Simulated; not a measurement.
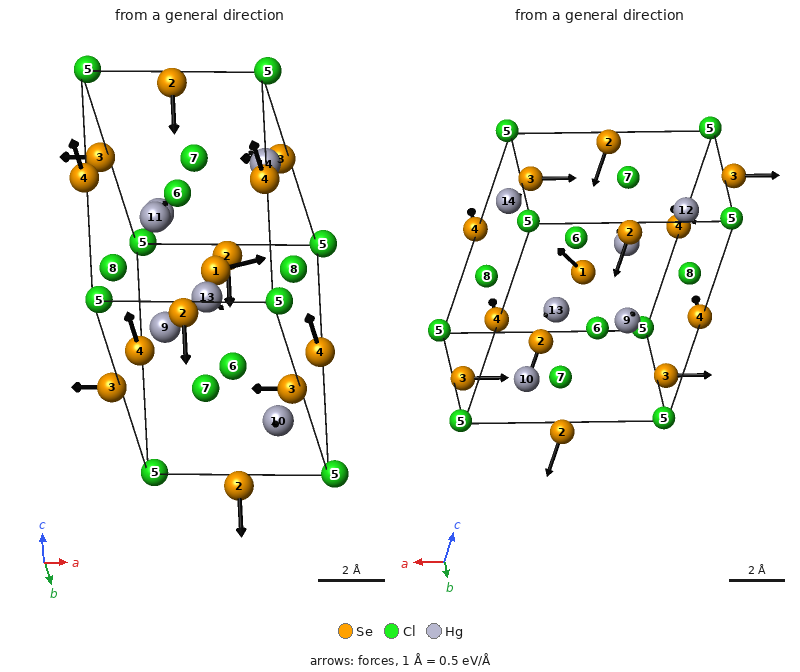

Structure drawing (spheres-only), viewed from two general directions. The parallelepiped is the simulation cell. The arrows are the computed forces on the atoms.

System: Hg₃Se₂Cl₂. Results below were computed with DFT, PAW plane waves, r2SCAN; the settings were a kinetic-energy cutoff of 500 eV, k-grid 4×4×4, Fermi-Dirac smearing of 0.1 eV, no spin polarisation.

Q: Are the forces small enough to call this converged?

A: No. The atoms still feel forces of up to about 0.67 eV/Å, far above a usual threshold of 0.01 to 0.03 eV/Å.

Q: Which atom carries the strongest force?

A: All Se atoms, about 0.67 eV/Å.

The structure is a structure as deposited in the Crystallography Open Database, scaled to 97.3 % of the listed volume; no relaxation was done. A calculation with the program used it as input.

Cost: the run behind this (14 atoms in its input) took 5.7 min on one thread (processor not recorded). The program was a development build.
